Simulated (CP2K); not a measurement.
**Energy of CdS along an even scaling of the cell**

System: CdS (P6₃mc, 4 atoms in the cell).
Method: Kohn-Sham DFT of a periodic cell, PBE, GTH-PBE with UZH-TZVP basis, no spin polarisation (CP2K 2026.2).

The 6 runs differ only in the geometry, by an even scaling of the cell at fixed fractional positions. The structure derives from an entry of the Crystallography Open Database.

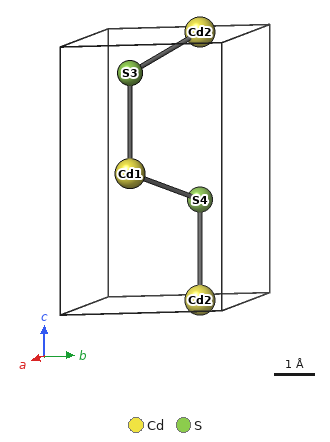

Figure 1. The structure of run 4 (ball-and-stick view of the cell of the calculation, seen slightly off an axis; atoms are numbered from 1 in the order of the input).

## Input of run 4
```
&GLOBAL
  PROJECT cds_eos
  RUN_TYPE ENERGY_FORCE
  PRINT_LEVEL LOW
&END GLOBAL
&FORCE_EVAL
  METHOD QS
  STRESS_TENSOR ANALYTICAL
  &DFT
    BASIS_SET_FILE_NAME BASIS_MOLOPT_UZH
    POTENTIAL_FILE_NAME POTENTIAL_UZH
    WFN_RESTART_FILE_NAME previous-RESTART.kp
    &MGRID
      CUTOFF 450
      REL_CUTOFF 60
      NGRIDS 4
    &END MGRID
    &QS
      METHOD GPW
      EPS_DEFAULT 1.0E-10
    &END QS
    &KPOINTS
      SCHEME MONKHORST-PACK 7 7 4
      GAMMA_CENTERED T
      SYMMETRY T
      SYMMETRY_BACKEND SPGLIB
    &END KPOINTS
    &SCF
      SCF_GUESS RESTART
      EPS_SCF 1.0E-6
      MAX_SCF 100
      ADDED_MOS 14
      CHOLESKY OFF
      EPS_EIGVAL 1.0E-7
      &DIAGONALIZATION ON
        ALGORITHM STANDARD
      &END DIAGONALIZATION
      &MIXING ON
        METHOD BROYDEN_MIXING
        ALPHA 0.4
        BETA 1.5
        NBUFFER 8
      &END MIXING
      &SMEAR ON
        METHOD FERMI_DIRAC
        ELECTRONIC_TEMPERATURE 580.23
      &END SMEAR
    &END SCF
    &XC
      &XC_FUNCTIONAL PBE
      &END XC_FUNCTIONAL
    &END XC
    &PRINT
      &KPOINTS ON
      &END KPOINTS
      &MULLIKEN ON
      &END MULLIKEN
      &MO ON
        ENERGIES T
        OCCUPATION_NUMBERS T
        &EACH
          QS_SCF 0
        &END EACH
        ADD_LAST NUMERIC
      &END MO
    &END PRINT
  &END DFT
  &SUBSYS
    &CELL
      A 4.1774842447 0.0000000000 0.0000000000
      B -2.0887421223 3.6178074798 0.0000000000
      C 0.0000000000 0.0000000000 6.7816171943
      PERIODIC XYZ
    &END CELL
    &COORD
      SCALED
      Cd  0.6666666667 0.3333333333 0.5000000000
      Cd  0.3333333333 0.6666666667 0.0000000000
      S   0.6666666667 0.3333333333 0.8750000000
      S   0.3333333333 0.6666666667 0.3750000000
    &END COORD
    &KIND Cd
      BASIS_SET TZVP-MOLOPT-PBE-GTH-q12
      POTENTIAL GTH-PBE-q12
    &END KIND
    &KIND S
      BASIS_SET TZVP-MOLOPT-PBE-GTH-q6
      POTENTIAL GTH-PBE-q6
    &END KIND
    &PRINT
      &ATOMIC_COORDINATES ON
      &END ATOMIC_COORDINATES
      &CELL ON
      &END CELL
    &END PRINT
  &END SUBSYS
  &PRINT
    &FORCES ON
    &END FORCES
    &STRESS_TENSOR ON
    &END STRESS_TENSOR
  &END PRINT
&END FORCE_EVAL
```

Command:
```bash
OMP_NUM_THREADS=1 cp2k.psmp -i cds_eos.inp -o cds_eos.out
```

Lattice vectors (Å) and fractional positions of run 4:
```
   4.177484    0.000000    0.000000
  -2.088742    3.617807    0.000000
   0.000000    0.000000    6.781617
Cd  0.666667  0.333333  0.500000
Cd  0.333333  0.666667  0.000000
S   0.666667  0.333333  0.875000
S   0.333333  0.666667  0.375000
```

Run 2 differs from it as follows:
```diff
-      A 4.1774842447 0.0000000000 0.0000000000
-      B -2.0887421223 3.6178074798 0.0000000000
-      C 0.0000000000 0.0000000000 6.7816171943
+      A 4.0939120434 0.0000000000 0.0000000000
+      B -2.0469560217 3.5454318304 0.0000000000
+      C 0.0000000000 0.0000000000 6.6459482979
```

## Results, with one run withheld

| run | volume per atom (Å³) | free energy per atom, from the lowest run given (meV) | pressure (GPa) | gap on the mesh (eV) |
| --- | --- | --- | --- | --- |
| 1 | 23.614 | 54.25 | 7.26 | 1.33 |
| 2 | 24.116 | ? | ? | ? |
| 3 | 24.618 | 19.24 | 4.01 | 1.24 |
| 4 | 25.623 | 2.58 | 1.39 | 1.14 |
| 5 | 26.126 | 0.00 | 0.28 | 1.10 |
| 6 | 26.628 | 0.74 | −0.73 | 1.05 |

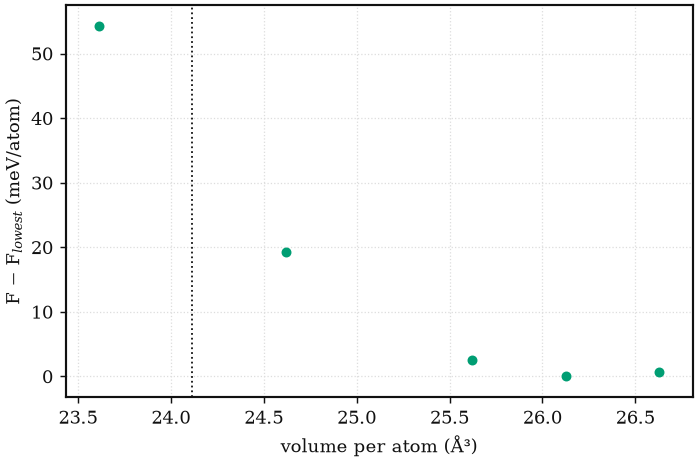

Figure 2. Free energy per atom of the runs given; the dotted line marks run 2.

Fit the runs given and predict run 2.

A cubic polynomial in V^(−2/3) (the Birch–Murnaghan form), fitted to the 5 runs given, misses them by under 0.01 meV per atom. With x = V^(−2/3) − 0.11609 Å⁻², it reads F = 6.4123 + 4524.2 x + 7.9015e+05 x² + 2.0164e+06 x³ (meV per atom). At run 2 it gives 34.19 meV per atom, and the run itself gives 34.20. The slope of the fit gives a pressure −dF/dV of 5.56 GPa there, and the run prints 5.55 GPa. The fit has its minimum at 26.258 Å³ per atom, where V d²F/dV² gives 53.7 GPa. Cell shape and fractional positions are held, so this is the stiffness under even scaling; the relaxed bulk modulus wasn't computed. The gap on the mesh goes, without turning, from 1.33 eV in run 1 to 1.05 eV in run 6; run 2 has 1.29 eV. These are gaps of this functional on this mesh, which can miss the band edges; they aren't the measured gap.

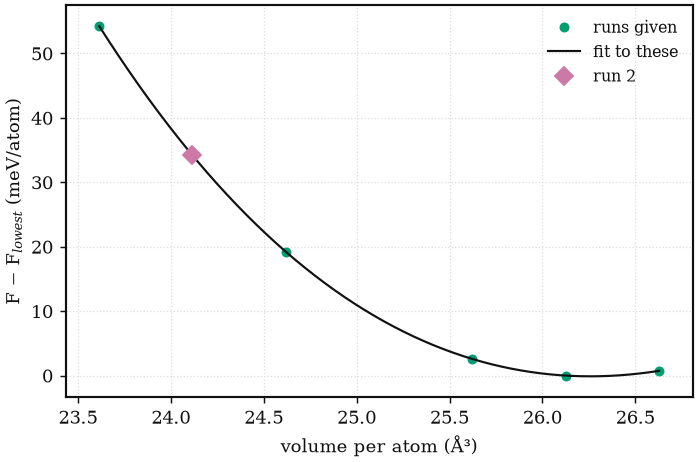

Figure 3. The fit and the withheld run.

## Some lines of the output (run 2)
```
[...]
                        Smear method:                                FERMI_DIRAC
  Step     Update method      Time    Convergence         Total energy    Change
  Fermi energy:                                                 0.15576114062775
  Total energy:                                              -112.65508157887528
  Total energy (extrapolated to T->0):                       -112.65508157764422
 MO| E(Fermi):            0.155761 a.u.          4.238476 eV
 MO| Band gap:            0.186033 a.u.          5.062226 eV
 MO| Band gap:            0.201633 a.u.          5.486709 eV
 MO| Band gap:            0.192881 a.u.          5.248554 eV
 MO| Band gap:            0.217144 a.u.          5.908787 eV
 MO| Band gap:            0.232090 a.u.          6.315483 eV
 MO| Band gap:            0.208315 a.u.          5.668537 eV
 MO| Band gap:            0.182464 a.u.          4.965099 eV
 MO| Band gap:            0.200513 a.u.          5.456232 eV
```

Time and hardware: 6 timed runs behind this (PBE single point; inputs of 4 atoms) took 30 to 50 s of wall time each (median 32 s), on one thread of Arm Neoverse V1. The hosts were shared, so the times are rough.
